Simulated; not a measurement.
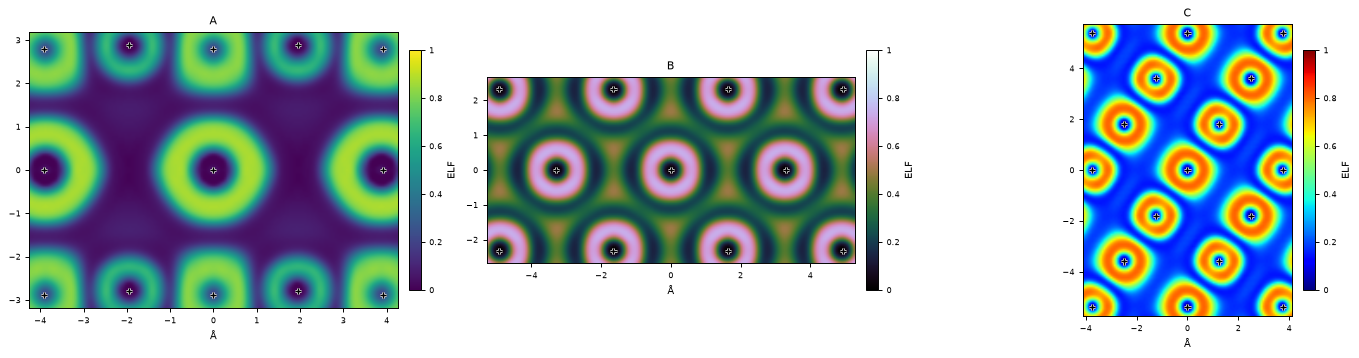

The electron localisation function of 3 systems, each on a plane through atoms (crosses mark nuclei in the plane).

All numbers below come from DFT, PBEsol, PAW with the program's default frozen-core files, scalar-relativistic.

System 1: NbN, the (110) plane of the conventional cell. Space group R-3m; changed on purpose from its base cell (equal xy, yz and zx shear strains of -1 %, PAW files).

```
Nb N
1.0
     2.20547    0.00000   -2.20547
    -2.20547    2.20547    0.00000
     4.34511    4.34511    4.34511
Nb N
3 3
Direct
  0.33333 0.66667 0.16667
  0.00000 0.00000 0.50000
  0.66667 0.33333 0.83333
  0.00000 0.00000 0.00000
  0.66667 0.33333 0.33333
  0.33333 0.66667 0.66667
```

System 2: BaTiO$_{3}$, the (010) plane of the conventional cell. Space group Amm2; changed on purpose from its base cell (equal xx and yy strain of -2 %, PAW files); computed pressure about 3 GPa in this cell; computed without spin polarisation.

System 3: Ta, the (011) plane of the conventional cell. Space group Im-3m; computed pressure about −2 GPa in this cell; computed without spin polarisation.

```
Ta
1.0
     3.29151    0.00000    0.00000
     0.00000    3.29151    0.00000
     0.00000    0.00000    3.29151
Ta
2
Direct
  0.00000 0.00000 0.00000
  0.50000 0.50000 0.50000
```

### Which map belongs to which system?

Panel A is system 2, BaTiO$_{3}$: the plane holds Ba, Ti and O. Ti–O (1.95 Å): the ELF peaks at about 0.85 in the valence shell of O, 0.6 Å from its nucleus, and is about 0.20 at the midpoint; no localised pair shows between them. Panel B is system 3, Ta: the plane holds Ta. Ta–Ta (2.85 Å): the ELF is about 0.30 at the midpoint; no localised pair shows between them. Panel C is system 1, NbN: the plane holds Nb and N. Nb–N (2.19 Å): the ELF peaks at about 0.80 in the valence shell of N, 0.6 Å from its nucleus, and is about 0.15 at the midpoint; no shared electron pair shows on this line.

Cost: 3 timed runs behind this took 2.6 to 8.8 s of wall time each, on 1 to 2 threads of Intel Xeon Platinum 8488C (Sapphire Rapids). Launch command of the longest: `dft run input.yaml --threads 2 --pin off --max-ram 8192MiB --backend cpu --events-out ev --progress --plain --runs-dir out`. The hosts were shared, and the program was a development build.
